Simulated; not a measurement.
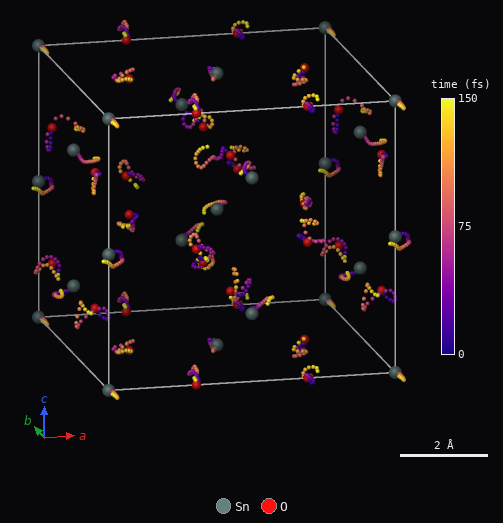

First-principles dynamics of a 24-atom cell of SnO$_{2}$ (set up in P4_2/mnm), 150 fs long. The cell was cut from the crystal with space group P4_2/mnm. Dots mark each atom's position at evenly spaced times, coloured by time; spheres stand at the starting positions. Seen slightly off an axis in the simulation cell.

Theory: DFT PBE, scalar-relativistic, plane waves, PAW. Set-up: plane-wave cutoff 250 eV; k-point mesh 2 × 2 × 2; Fermi-Dirac smearing 0.3 eV; low-accuracy preset; volume 1.05 times that of the reference cell; Langevin thermostat (NVT); set temperature 3500 K; time step 0.75 fs; friction 0.005 per fs.

**What do the traces tell about the motion?**

Root-mean-square distances from the starting positions over the second half, with the common drift of all atoms taken out: O 0.42 Å, Sn 0.41 Å. The run lasts only 150 fs, too short to tell vibration from diffusion. The mean temperature in the second half is 2564 K (standard deviation 315 K). The potential energy still changes at the end, so equilibrium isn't shown. The potential energy in the second half lies on average 435 meV per atom above the first frame. The plane-wave cutoff is below what these potentials need, so energies and forces are off.

Limits of the set-up: the cutoff lies below the recommended one; the program's low-accuracy preset was used.

The run took 16 min on 2 threads of Arm Neoverse V1, on a shared host, peak memory 0.58 GiB.

PAW datasets: the set soft_1.
